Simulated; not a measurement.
**TiSi: density, localisation and related maps**

```xyz
6
Lattice="4.4905 0.0000 0.0000 -2.2452 3.8889 0.0000 0.0000 0.0000 5.1229" Properties=species:S:1:pos:R:3 pbc="T T T"
Si    0.0000    0.0000    2.5614
Ti    0.0000    0.0000    0.0000
Si    0.0000    2.5926    3.8032
Si    0.0000    2.5926    1.3197
Ti    2.2453    1.2963    3.8464
Ti    2.2453    1.2963    1.2765
```

Space group P-6m2; a cell that goes back to a database of computed crystals (as listed there, or changed since), not necessarily the ambient phase; computed without spin polarisation.

Method: DFT r2SCAN, scalar-relativistic, plane waves, PAW.

In a PAW calculation such maps are meaningful between the atoms, not at the nuclei.

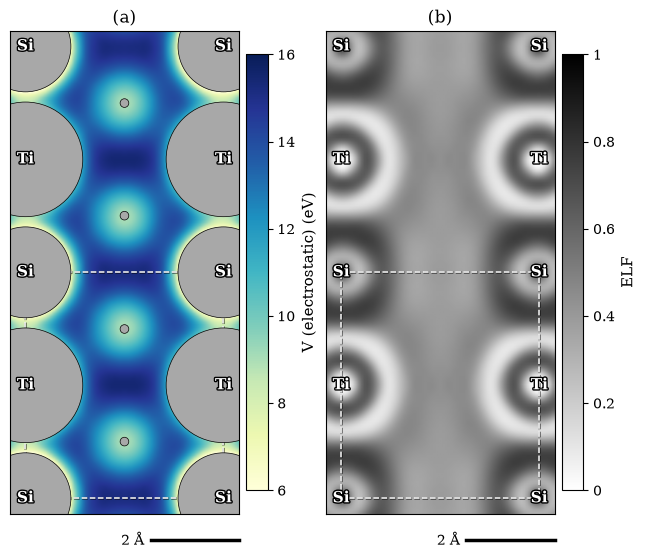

Figure 1. (a) electrostatic potential (local pseudopotential plus Hartree) felt by an electron; (b) ELF on the (010) plane of the conventional cell. Grey discs cover the atomic cores in the potential map.

Question: Describe what can be read from this map.

Answer: Atoms in the plane: Si and Ti. Ti–Si (2.56 Å): the ELF peaks at about 0.75 in the valence shell of Si, 0.9 Å from its nucleus, and is about 0.40 at the midpoint. The features right at Ti lie inside the PAW spheres, where the map follows smoothed inner orbitals and isn't to be read closely. Outside the cores the potential energy rises away from the atoms and is highest about 1.8 Å from the nearest atoms; its zero is arbitrary.

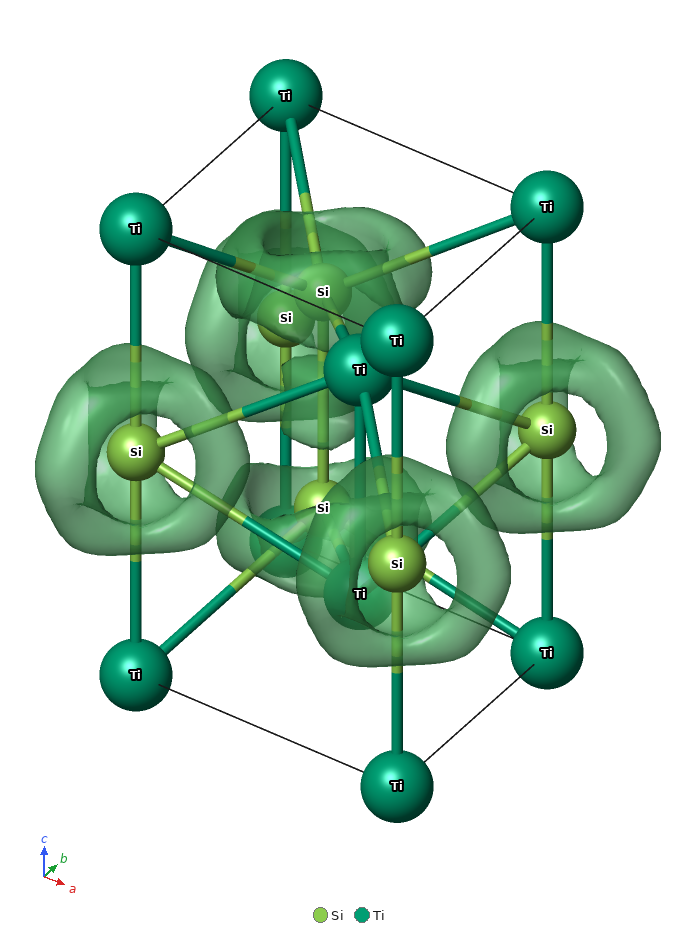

Figure 2. Isosurface of the ELF at 0.7 (green), seen at an oblique angle. Core shells and regions of very low density are left out. Sticks mark near contacts.

Question: Where are the electrons localised?

Answer: The ELF exceeds this value in one region between bonded Si–Si atoms and three regions wrapped around Si (the valence shell of each), counted in one cell of 6 atoms. Any copies at cell faces, edges or corners count once. Profiles from the grid: Si–Si (2.48 Å): the ELF peaks at about 0.80 between the atoms. Ti–Ti (2.55 Å): the ELF is about 0.20 at the midpoint: no shared electron pair shows on this line.

Question: Metal or insulator at this level of theory?

Answer: It is metallic or semimetallic at this level of theory: no gap opens.

Run time: the r2SCAN cell relaxation behind this (6 atoms in its input) took 9.7 min of wall time on one thread of Intel Xeon at 2.5 GHz (Skylake/Cascade Lake), with a peak memory of 0.79 GiB. Launch command: `dft run input.yaml --threads 1 --pin off --max-ram 2560MiB --backend cpu --events-out ev --progress --plain --runs-dir out`. The host was shared, so the time is rough. The program was a development build.
